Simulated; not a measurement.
# AlGa3N4: 8 runs along one coordinate

System: AlGa3N4 (8 atoms in the cell).
Method: DFT PBEsol, scalar-relativistic, plane waves, PAW, no spin polarisation.

The 8 runs differ only in the geometry, by a shift of atoms along one path in a fixed cell. The shift s is measured from run 5: Ga3 moves along the Cartesian direction (0.00, 1.00, 0.00), and Al1, Ga2, Ga4, N5, N6, N7 and N8 with it in fixed proportion. The structure derives from a Materials Project entry.

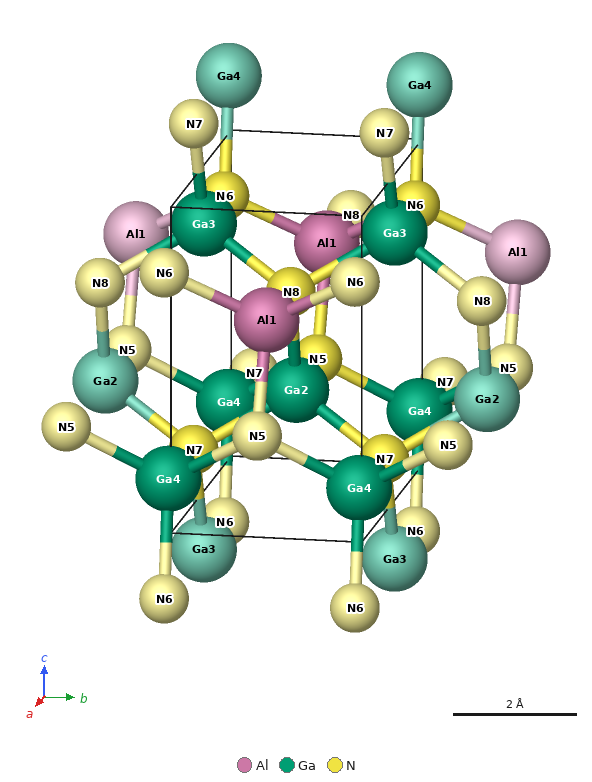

Figure 1. The structure of run 5 (ball-and-stick view of the cell of the calculation, seen slightly off an axis; neighbours outside the cell are drawn fainter; atoms are numbered from 1 in the order of the input). An atom can appear more than once, as a periodic image.

### Input of run 5
```yaml
crystal:
  lattice:
    - [5.1423511994, 0.0, 0.0001215027]
    - [0.0, 3.1649848006, 0.0]
    - [-0.0035856898, 0.0, 5.4784941377]
  atoms:
    - { symbol: Al, position: [0.0006034227, 0.5012989678, 0.6673576245] }
    - { symbol: Ga, position: [0.499116703, 0.4983825487, 0.3349195796] }
    - { symbol: Ga, position: [0.4990273845, 0.0142180778, 0.8315570005] }
    - { symbol: Ga, position: [0.9998617813, -0.013273227, 0.1661805284] }
    - { symbol: "N", position: [0.1196687538, 0.4892590717, 0.3400974154] }
    - { symbol: "N", position: [0.1176459792, 0.0013132554, 0.8263760592] }
    - { symbol: "N", position: [0.6204436392, -0.0012818714, 0.1662162869] }
    - { symbol: "N", position: [0.6312323464, 0.511555377, 0.6672965055] }
basis:
  ecutwfc: 420
kpoints:
  mp_grid: { grid: [6, 8, 6] }
hamiltonian:
  xc: pbesol
scf:
  occupations: { method: gaussian, width: 0.05 }
output:
  forces: true
  stress: true
  eigenvalues: true
```

Command:
```bash
dft run input.yaml --threads 2 --pin off --max-ram 5120MiB --backend cpu --events-out ev --progress --plain --runs-dir out
```

Run 6 differs from it as follows:
```diff
-    - { symbol: Al, position: [0.0006034227, 0.5012989678, 0.6673576245] }
-    - { symbol: Ga, position: [0.499116703, 0.4983825487, 0.3349195796] }
-    - { symbol: Ga, position: [0.4990273845, 0.0142180778, 0.8315570005] }
-    - { symbol: Ga, position: [0.9998617813, -0.013273227, 0.1661805284] }
-    - { symbol: "N", position: [0.1196687538, 0.4892590717, 0.3400974154] }
-    - { symbol: "N", position: [0.1176459792, 0.0013132554, 0.8263760592] }
-    - { symbol: "N", position: [0.6204436392, -0.0012818714, 0.1662162869] }
-    - { symbol: "N", position: [0.6312323464, 0.511555377, 0.6672965055] }
+    - { symbol: Al, position: [0.0006034227, 0.5021649463, 0.6673576245] }
+    - { symbol: Ga, position: [0.499116703, 0.4973042478, 0.3349195796] }
+    - { symbol: Ga, position: [0.4990273845, 0.0236967963, 0.8315570005] }
+    - { symbol: Ga, position: [0.9998617813, -0.022122045, 0.1661805284] }
+    - { symbol: "N", position: [0.1196687538, 0.4820984529, 0.3400974154] }
+    - { symbol: "N", position: [0.1176459792, 0.002188759, 0.8263760592] }
+    - { symbol: "N", position: [0.6204436392, -0.0021364523, 0.1662162869] }
+    - { symbol: "N", position: [0.6312323464, 0.5192589616, 0.6672965055] }
```

### Results, with one run withheld

```csv
run,shift s of Ga3 (Å),"free energy per atom, from the lowest run given (meV)",pressure (GPa),gap on the mesh (eV),force along the path (eV/Å)
1,−0.1650,9.18,−0.20,2.31,1.248
2,−0.1050,2.18,−0.06,2.35,0.621
3,−0.0300,0.00,−0.01,2.36,−0.155
4,−0.0150,0.44,−0.02,2.36,−0.310
5,0.0000,1.16,−0.03,2.35,−0.465
6,0.0300,?,?,?,?
7,0.0450,5.09,−0.11,2.33,−0.933
8,0.0600,6.99,−0.15,2.32,−1.090
```

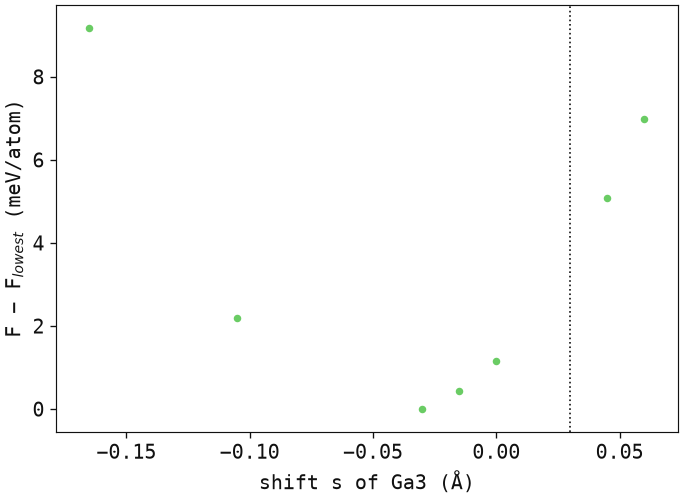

Figure 2. Free energy per atom of the runs given; the dotted line marks run 6.

Fit the runs given and predict run 6.

A cubic polynomial in the coordinate, fitted to the 7 runs given, misses them by under 0.01 meV per atom. With x = s + 0.0300, it reads F = −0.0017947 + 19.446 x + 647.13 x² − 5.0845 x³ (meV per atom). At run 6 it gives 3.49 meV per atom, and the run itself gives 3.49. The slope of the fit gives a force −dF/ds of −0.776 eV/Å along the path (summed over the atoms that move), and the printed forces give −0.777 eV/Å. The fit has its minimum at s = −0.0450 Å. The gap on the mesh lies between 2.31 eV (run 1) and 2.36 eV (run 3); run 6 has 2.34 eV. These are gaps of this functional on this mesh, which can miss the band edges; they aren't the measured gap.

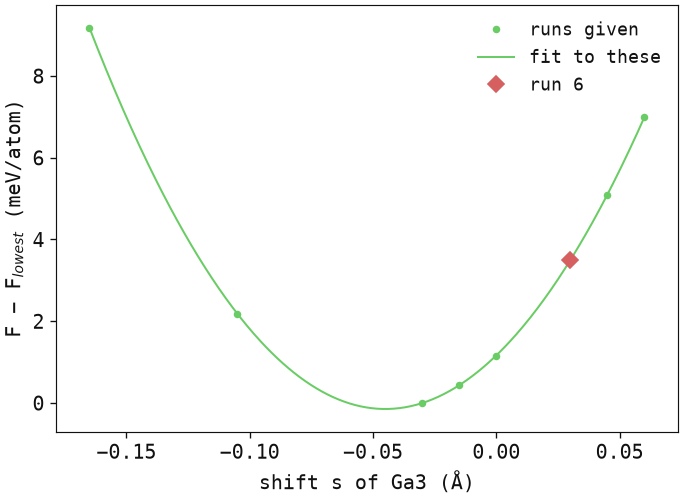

Figure 3. The fit and the withheld run.

### Output, shortened to warnings, some set-up lines, iterations and results (run 6)
```
Basis set: ecut = 420 eV, 1749 PW (Γ), exchange–correlation on 72×48×80 points (8 copies of the dense FFT grid, shifted against one another)
Symmetry: 1 space group operations
k-points: 148 of 288 (time reversal used)
Initial density: superposition of atomic densities (neutral atoms: chi_scale 0, normalization atom), corrected by the library's trained network
[...]
SCF iter   1: F=—  HF=-13274.478108 eV  |F-HF|=—  |Δ(HF+E_count)|=         —  Δρ=1.22e-2  dr2=1.33e-1  ethr=1.77e-3  ⟨swp⟩=6.2  Hψ=23308  notcnv=0  defer=6
SCF iter   2: F=—  HF=-13274.440111 eV  |F-HF|=—  |Δ(HF+E_count)|=   3.80e-2  Δρ=1.89e-3  dr2=3.41e-3  ethr=2.15e-4  ⟨swp⟩=2.0  Hψ=8943  notcnv=0  defer=450
SCF iter   3: F=—  HF=-13274.439570 eV  |F-HF|=—  |Δ(HF+E_count)|=   5.42e-4  Δρ=9.13e-4  dr2=7.54e-4  ethr=5.49e-6  ⟨swp⟩=2.8  Hψ=9356  notcnv=0  defer=302
SCF iter   4: F=—  HF=-13274.439504 eV  |F-HF|=—  |Δ(HF+E_count)|=   6.58e-5  Δρ=2.53e-4  dr2=5.26e-5  ethr=1.22e-6  ⟨swp⟩=3.0  Hψ=10501  notcnv=0  defer=302
SCF iter   5: F=—  HF=-13274.439445 eV  |F-HF|=—  |Δ(HF+E_count)|=   5.85e-5  Δρ=1.15e-4  dr2=9.63e-6  ethr=8.49e-8  ⟨swp⟩=2.0  Hψ=9881  notcnv=0  defer=302
SCF iter   6: F=—  HF=-13274.439447 eV  |F-HF|=—  |Δ(HF+E_count)|=   2.14e-6  Δρ=3.84e-5  dr2=1.51e-6  ethr=1.55e-8  ⟨swp⟩=2.5  Hψ=10044  notcnv=0  defer=302
SCF iter   7: F=-13274.439447 eV  HF=-13274.439447 eV  |F-HF|=7.79e-10  |Δ(HF+E_count)|=   2.67e-7  Δρ=1.01e-5  dr2=8.46e-8  ethr=1.61e-10  ⟨swp⟩=7.2  Hψ=26567  notcnv=0
SCF 1 converged in 7 iterations: F = -13274.439447 eV  dr2 = 8.46e-8
SCF converged after 7 iterations
Free energy (F): -13274.439447 eV
Harris-Foulkes:  -13274.439447 eV  (|F-HF|=7.79e-10)
Internal energy: -13274.439447 eV  (E = F + TS)
E sigma→0 (E₀):  -13274.439447 eV
Fermi energy:    10.200916 eV
--- Per-component energies (eV) ---
  E_band       = -18.410498
  E_kinetic    = 898.818291
  E_local      = -6608.276432  (includes V_loc(G=0)·N_el)
  E_nonlocal   = 1482.313730
  E_hartree    = 3026.399459
  E_xc         = -483.738112
  E_vxc        = -509.042722  (∫ρ·V_xc dr)
  E_paw        = -6805.876621  (= ΣΔE_a)
  E_vpaw       = -1335.011561  (= ΣTr[D̂ρ^β])
  E_aug_tail   = 0.000090  (compensation charges beyond the density's cutoff)
  E_ewald      = -4786.800321
  E_core_change = 2.720468  (= ΣΔE_core)
  E_smearing   = -0.000000  (= −TS)
  E_closure    = -0.000000  (closes the sum)
  Σ components = -13274.439447   (vs F -13274.439447, Δ=0.00e0)
--- Forces (eV/Å), atoms counted from 1 ---
  atom   1  Al     0.00027131    -0.01297320    -0.00809331
  atom   2  Ga     0.00041072     0.04132229     0.01169122
  atom   3  Ga    -0.00429788    -0.36265727     0.02166589
  atom   4  Ga    -0.01026497     0.33848189    -0.01970356
  atom   5  N      0.00179126     0.05567006     0.01532466
  atom   6  N      0.00292449    -0.00700811     0.01185654
  atom   7  N      0.00562064     0.00711466    -0.01524760
  atom   8  N      0.00355754    -0.05995580    -0.01749570
  max |Σ_I F_I| component: 1.31e-5 eV/Å
--- Stress (GPa, compression-positive) ---
       -0.074546       0.031056      -0.007736
        0.031058      -0.125451      -0.168373
       -0.007711      -0.168367      -0.046377
  P = ⅓ Tr σ = -0.0821 GPa (-0.821 kbar)
```

Timing: 8 timed runs behind this (PBEsol single point; inputs of 8 atoms) took 17 to 20 s of wall time each (median 18 s), on 2 threads of AMD EPYC 7R43 (Zen 3). The hosts were shared, so the times are rough. The program was a development build.
